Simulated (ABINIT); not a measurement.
# Geometry relaxation, with input and output: Sn$_{2}$Ir (part 1 of 2)

The run: geometry relaxation of Sn$_{2}$Ir (Fm-3m, 3 atoms in the cell). Method and program: Kohn-Sham DFT of a periodic cell, LDA, HGH LDA, no spin polarisation (ABINIT 10.8.3).

The structure derives from an entry of the Crystallography Open Database.

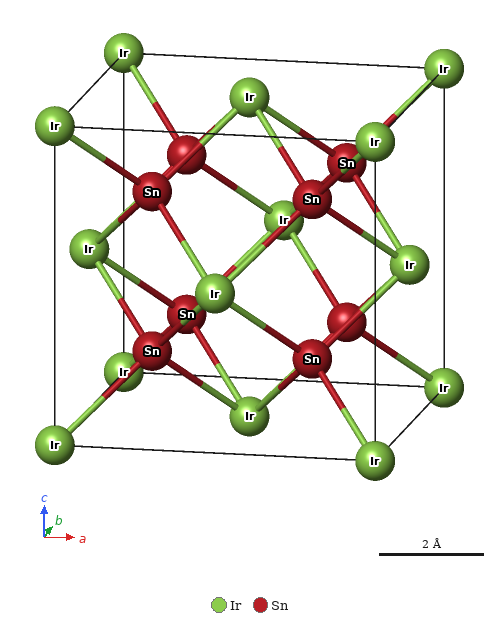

Figure 1. The starting structure (ball-and-stick view of the cell 4 times as large as that of the calculation, set on its symmetry axes, seen slightly off an axis). An atom can appear more than once, as a periodic image.

The input
```
pp_dirpath "./"
pseudos "Ir.hgh, Sn.hgh"

acell 3*1.0
rprim
     0.0000000000     5.9885420889     5.9885420889
     5.9885420889     0.0000000000     5.9885420889
     5.9885420889     5.9885420889     0.0000000000
ntypat 2
znucl 77 50
natom 3
typat 1 2 2
chkprim 0
chksymtnons 0
tolsym 1.0e-6
xred
            0.0            0.0            0.0
            3/4            3/4            3/4
            1/4            1/4            1/4

ecut 22.0
ecutsm 0.5

kptopt 1
ngkpt 5 5 5
nshiftk 1
shiftk 0.0 0.0 0.0

ixc 7

nband 13
occopt 3
tsmear 0.00183747

nstep 80
tolvrs 1.0e-12

iomode 3
prteig 0
prtebands 0
prtwf 0
prtden 0

ionmov 2
optcell 2
ntime 50
tolmxf 2.0e-5
dilatmx 1.08
```

Hardware: 1 thread of Intel Xeon (Granite Rapids), 32 GiB of memory available, shared host.

Command:
```bash
abinit run.abi > log 2>&1
```

Log
```
.Version 10.8.3 of ABINIT
 Symmetries : space group Fm -3 m (#225); Bravais cF (face-center cubic)
================================================================================
 Values of the parameters that define the memory need of the present run
     intxc =       0    ionmov =       2      iscf =       7    lmnmax =       6
     lnmax =       6     mgfft =      40  mpssoang =       3    mqgrid =    3001
     natom =       3  nloc_mem =       1    nspden =       1   nspinor =       1
    nsppol =       1      nsym =      48    n1xccc =       0    ntypat =       2
    occopt =       3   xclevel =       1
       mpw =        2678          nfft =       64000          nkpt =          10
================================================================================
================================================================================

--------------------------------------------------------------------------------
------------- Echo of variables that govern the present computation ------------
--------------------------------------------------------------------------------
 -outvars: echo values of preprocessed input variables --------
            acell      1.0000000000E+00  1.0000000000E+00  1.0000000000E+00 Bohr
              amu      1.92220000E+02  1.18710000E+02
          chkprim           0
      chksymtnons           0
          dilatmx      1.08000000E+00
             ecut      2.20000000E+01 Hartree
           ecutsm      5.00000000E-01 Hartree
           ionmov           2
              ixc           7
         kptrlatt        5    0    0      0    5    0      0    0    5
          kptrlen      4.23453872E+01
            natom           3
            nband          13
            ngfft          40      40      40
             nkpt          10
            nstep          80
             nsym          48
            ntime          50
           ntypat           2
           occopt           3
          optcell           2
           prtden           0
        prtebands           0
           prteig           0
            prtwf           0
            rprim      0.0000000000E+00  5.9885420889E+00  5.9885420889E+00
                       5.9885420889E+00  0.0000000000E+00  5.9885420889E+00
                       5.9885420889E+00  5.9885420889E+00  0.0000000000E+00
          spgroup         225
           tolmxf      2.00000000E-05
           tolsym      1.00000000E-06
           tolvrs      1.00000000E-12
           tsmear      1.83747000E-03 Hartree
            typat      1  2  2
           xangst      0.0000000000E+00  0.0000000000E+00  0.0000000000E+00
                       4.7534999967E+00  4.7534999967E+00  4.7534999967E+00
                       1.5844999989E+00  1.5844999989E+00  1.5844999989E+00
            xcart      0.0000000000E+00  0.0000000000E+00  0.0000000000E+00
                       8.9828131333E+00  8.9828131333E+00  8.9828131333E+00
                       2.9942710445E+00  2.9942710444E+00  2.9942710445E+00
             xred      0.0000000000E+00  0.0000000000E+00  0.0000000000E+00
                       7.5000000000E-01  7.5000000000E-01  7.5000000000E-01
                       2.5000000000E-01  2.5000000000E-01  2.5000000000E-01
            znucl       77.00000   50.00000

================================================================================

 chkinp: Checking input parameters for consistency.

================================================================================
== DATASET  1 ==================================================================

--- !DatasetInfo
iteration_state: {dtset: 1, }
dimensions: {natom: 3, nkpt: 10, mband: 13, nsppol: 1, nspinor: 1, nspden: 1, mpw: 2678, }
cutoff_energies: {ecut:  22.0, pawecutdg:  -1.0, }
electrons: {nelect:   1.70000000E+01, charge:   0.00000000E+00, occopt:   3.00000000E+00, tsmear:   1.83747000E-03, }
meta: {optdriver: 0, ionmov: 2, optcell: 2, iscf: 7, paral_kgb: 0, }
...

 Exchange-correlation functional for the present dataset will be:
  LDA: Perdew-Wang 92 LSD fit to Ceperley-Alder data - ixc=7
  J.P.Perdew and Y.Wang, PRB 45, 13244 (1992)

 Real(R)+Recip(G) space primitive vectors, cartesian coordinates (Bohr,Bohr^-1):
 R(1)=  0.0000000  5.9885421  5.9885421  G(1)= -0.0834928  0.0834928  0.0834928
 R(2)=  5.9885421  0.0000000  5.9885421  G(2)=  0.0834928 -0.0834928  0.0834928
 R(3)=  5.9885421  5.9885421  0.0000000  G(3)=  0.0834928  0.0834928 -0.0834928
 Unit cell volume ucvol=  4.2952981E+02 bohr^3
 Angles (23,13,12)=  6.00000000E+01  6.00000000E+01  6.00000000E+01 degrees

 getcut: wavevector=  0.0000  0.0000  0.0000  ngfft=  40  40  40
         ecut(hartree)=     25.661   => boxcut(ratio)=   2.07121

--- Pseudopotential description ------------------------------------------------
- pspini: atom type   1  psp file is ./Ir.hgh
  77.00000   9.00000     10605                znucl, zion, pspdat
    3    1    2    0      2001   0.00000      pspcod,pspxc,lmax,lloc,mmax,r2well

 pspatm : COMMENT -
  the projectors are not normalized,
  so that the KB energies are not consistent with
  definition in PRB44, 8503 (1991).
  However, this does not influence the results obtained hereafter.

- pspini: atom type   2  psp file is ./Sn.hgh
  50.00000   4.00000     10605                znucl, zion, pspdat
    3    1    2    0      2001   0.00000      pspcod,pspxc,lmax,lloc,mmax,r2well

 pspatm : COMMENT -
  the projectors are not normalized,
  so that the KB energies are not consistent with
  definition in PRB44, 8503 (1991).
  However, this does not influence the results obtained hereafter.

   2.01047216E+03                                ecore*ucvol(ha*bohr**3)
--------------------------------------------------------------------------------

================================================================================

=== [ionmov= 2] Broyden-Fletcher-Goldfarb-Shanno method (forces)
================================================================================

--- Iteration: ( 1/50) Internal Cycle: (1/1)
--------------------------------------------------------------------------------

---SELF-CONSISTENT-FIELD CONVERGENCE--------------------------------------------

--- !BeginCycle
iteration_state: {dtset: 1, itime: 1, icycle: 1, }
solver: {iscf: 7, nstep: 80, nline: 4, wfoptalg: 0, }
tolerances: {tolvrs: 1.00E-12, }
...

     iter   Etot(hartree)      deltaE(h)  residm     vres2
 ETOT  1  -26.154321697536    -2.615E+01 1.555E-01 5.649E+03
 ETOT  2  -25.652833558583     5.015E-01 6.810E-02 7.241E+03
 ETOT  3  -27.406981322470    -1.754E+00 3.257E-02 3.970E+02
 ETOT  4  -27.505763484424    -9.878E-02 5.113E-03 2.617E+01
 ETOT  5  -27.504487717376     1.276E-03 1.475E-03 2.271E+01
 ETOT  6  -27.510650115644    -6.162E-03 1.138E-03 8.938E-02
 ETOT  7  -27.510621893463     2.822E-05 1.850E-03 2.162E-01
 ETOT  8  -27.510679412601    -5.752E-05 1.629E-03 4.039E-04
 ETOT  9  -27.510679553922    -1.413E-07 1.192E-03 1.412E-07
 ETOT 10  -27.510679554150    -2.281E-10 1.006E-03 1.224E-09
 ETOT 11  -27.510679554156    -5.645E-12 8.584E-04 1.223E-09
 ETOT 12  -27.510679554157    -8.740E-13 2.217E-04 4.663E-11
 ETOT 13  -27.510679554157    -1.918E-13 5.101E-04 2.361E-14

 At SCF step   13       vres2   =  2.36E-14 < tolvrs=  1.00E-12 =>converged.

 Cartesian components of stress tensor (hartree/bohr^3)
  sigma(1 1)=  8.89859306E-05  sigma(3 2)=  0.00000000E+00
  sigma(2 2)=  8.89859306E-05  sigma(3 1)=  0.00000000E+00
  sigma(3 3)=  8.89859306E-05  sigma(2 1)=  0.00000000E+00

--- !ResultsGS
iteration_state: {dtset: 1, itime: 1, icycle: 1, }
comment   : Summary of ground state results
lattice_vectors:
- [  0.0000000,   5.9885421,   5.9885421, ]
- [  5.9885421,   0.0000000,   5.9885421, ]
- [  5.9885421,   5.9885421,   0.0000000, ]
lattice_lengths: [   8.46908,    8.46908,    8.46908, ]
lattice_angles: [ 60.000,  60.000,  60.000, ] # degrees, (23, 13, 12)
lattice_volume:   4.2952981E+02
convergence: {deltae: -1.918E-13, res2:  2.361E-14, residm:  5.101E-04, diffor: null, }
etotal    :  -2.75106796E+01
entropy   :   0.00000000E+00
fermie    :   6.07379890E-02
cartesian_stress_tensor: # hartree/bohr^3
- [  8.89859306E-05,   0.00000000E+00,   0.00000000E+00, ]
- [  0.00000000E+00,   8.89859306E-05,   0.00000000E+00, ]
- [  0.00000000E+00,   0.00000000E+00,   8.89859306E-05, ]
pressure_GPa:  -2.6181E+00
xred      :
- [  0.0000E+00,   0.0000E+00,   0.0000E+00, Ir]
- [  7.5000E-01,   7.5000E-01,   7.5000E-01, Sn]
- [  2.5000E-01,   2.5000E-01,   2.5000E-01, Sn]
cartesian_forces: # hartree/bohr
- [ -0.00000000E+00,  -0.00000000E+00,  -0.00000000E+00, ]
- [ -0.00000000E+00,  -0.00000000E+00,  -0.00000000E+00, ]
- [ -0.00000000E+00,  -0.00000000E+00,  -0.00000000E+00, ]
force_length_stats: {min:   0.00000000E+00, max:   0.00000000E+00, mean:   0.00000000E+00, }
...

 Integrated electronic density in atomic spheres:
 ------------------------------------------------
 Atom  Sphere_radius  Integrated_density
    1        2.00000          5.66387094
    2        2.00000          1.03288305
    3        2.00000          1.03288305

---OUTPUT-----------------------------------------------------------------------

 Cartesian coordinates (xcart) [bohr]
  0.00000000000000E+00  0.00000000000000E+00  0.00000000000000E+00
  8.98281313335000E+00  8.98281313335000E+00  8.98281313335000E+00
  2.99427104445000E+00  2.99427104445000E+00  2.99427104445000E+00
 Reduced coordinates (xred)
  0.00000000000000E+00  0.00000000000000E+00  0.00000000000000E+00
  7.50000000000000E-01  7.50000000000000E-01  7.50000000000000E-01
  2.50000000000000E-01  2.50000000000000E-01  2.50000000000000E-01
 Cartesian forces (fcart) [Ha/bohr]; max,rms= 0.00000E+00 0.00000E+00 (free atoms)
 -0.00000000000000E+00 -0.00000000000000E+00 -0.00000000000000E+00
 -0.00000000000000E+00 -0.00000000000000E+00 -0.00000000000000E+00
 -0.00000000000000E+00 -0.00000000000000E+00 -0.00000000000000E+00
 Gradient of E wrt nuclear positions in reduced coordinates (gred)
  0.00000000000000E+00  0.00000000000000E+00  0.00000000000000E+00
  0.00000000000000E+00  0.00000000000000E+00  0.00000000000000E+00
  0.00000000000000E+00  0.00000000000000E+00  0.00000000000000E+00
 Scale of Primitive Cell (acell) [bohr]
  1.00000000000000E+00  1.00000000000000E+00  1.00000000000000E+00
 Real space primitive translations (rprimd) [bohr]
  0.00000000000000E+00  5.98854208890000E+00  5.98854208890000E+00
  5.98854208890000E+00  0.00000000000000E+00  5.98854208890000E+00
  5.98854208890000E+00  5.98854208890000E+00  0.00000000000000E+00
 Unitary Cell Volume (ucvol) [Bohr^3]=  4.29529814408089E+02
 Angles (23,13,12)= [degrees]
  6.00000000000000E+01  6.00000000000000E+01  6.00000000000000E+01
 Lengths [Bohr]
  8.46907744096448E+00  8.46907744096448E+00  8.46907744096448E+00
 Stress tensor in cartesian coordinates (strten) [Ha/bohr^3]
  8.89859305873084E-05  0.00000000000000E+00  0.00000000000000E+00
  0.00000000000000E+00  8.89859305873084E-05  0.00000000000000E+00
  0.00000000000000E+00  0.00000000000000E+00  8.89859305873118E-05
 Total energy (etotal) [Ha]= -2.75106795541572E+01

--- Iteration: ( 2/50) Internal Cycle: (1/1)
--------------------------------------------------------------------------------

---SELF-CONSISTENT-FIELD CONVERGENCE--------------------------------------------

--- !BeginCycle
iteration_state: {dtset: 1, itime: 2, icycle: 1, }
solver: {iscf: 7, nstep: 80, nline: 4, wfoptalg: 0, }
tolerances: {tolvrs: 1.00E-12, }
...

     iter   Etot(hartree)      deltaE(h)  residm     vres2
 ETOT  1  -27.509471770730    -2.751E+01 1.138E-03 6.835E+00
 ETOT  2  -27.508154582204     1.317E-03 8.818E-04 1.097E+01
 ETOT  3  -27.510915793603    -2.761E-03 9.277E-04 7.571E-02
 ETOT  4  -27.510930570929    -1.478E-05 9.358E-04 5.777E-04
 ETOT  5  -27.510930634941    -6.401E-08 8.585E-04 1.627E-06
 ETOT  6  -27.510930635342    -4.010E-10 5.858E-04 6.740E-08
 ETOT  7  -27.510930635370    -2.739E-11 2.507E-04 6.122E-10
 ETOT  8  -27.510930635371    -1.382E-12 1.691E-04 3.065E-11
 ETOT  9  -27.510930635371     5.684E-13 7.869E-05 2.808E-12
 ETOT 10  -27.510930635371    -2.238E-13 4.038E-05 1.682E-16

 At SCF step   10       vres2   =  1.68E-16 < tolvrs=  1.00E-12 =>converged.

 Cartesian components of stress tensor (hartree/bohr^3)
  sigma(1 1)=  5.72614784E-05  sigma(3 2)=  0.00000000E+00
  sigma(2 2)=  5.72614784E-05  sigma(3 1)=  0.00000000E+00
  sigma(3 3)=  5.72614784E-05  sigma(2 1)=  0.00000000E+00

--- !ResultsGS
iteration_state: {dtset: 1, itime: 2, icycle: 1, }
comment   : Summary of ground state results
lattice_vectors:
- [  0.0000000,   5.9725552,   5.9725552, ]
- [  5.9725552,   0.0000000,   5.9725552, ]
- [  5.9725552,   5.9725552,   0.0000000, ]
lattice_lengths: [   8.44647,    8.44647,    8.44647, ]
lattice_angles: [ 60.000,  60.000,  60.000, ] # degrees, (23, 13, 12)
lattice_volume:   4.2609900E+02
convergence: {deltae: -2.238E-13, res2:  1.682E-16, residm:  4.038E-05, diffor: null, }
etotal    :  -2.75109306E+01
entropy   :   0.00000000E+00
fermie    :   6.28188878E-02
cartesian_stress_tensor: # hartree/bohr^3
- [  5.72614784E-05,   0.00000000E+00,   0.00000000E+00, ]
- [  0.00000000E+00,   5.72614784E-05,   0.00000000E+00, ]
- [  0.00000000E+00,   0.00000000E+00,   5.72614784E-05, ]
pressure_GPa:  -1.6847E+00
xred      :
- [  0.0000E+00,   0.0000E+00,   0.0000E+00, Ir]
- [  7.5000E-01,   7.5000E-01,   7.5000E-01, Sn]
- [  2.5000E-01,   2.5000E-01,   2.5000E-01, Sn]
cartesian_forces: # hartree/bohr
- [ -0.00000000E+00,  -0.00000000E+00,  -0.00000000E+00, ]
- [ -0.00000000E+00,  -0.00000000E+00,  -0.00000000E+00, ]
- [ -0.00000000E+00,  -0.00000000E+00,  -0.00000000E+00, ]
force_length_stats: {min:   0.00000000E+00, max:   0.00000000E+00, mean:   0.00000000E+00, }
...

 Integrated electronic density in atomic spheres:
 ------------------------------------------------
 Atom  Sphere_radius  Integrated_density
    1        2.00000          5.64627239
    2        2.00000          1.02521558
    3        2.00000          1.02521558

---OUTPUT-----------------------------------------------------------------------
```
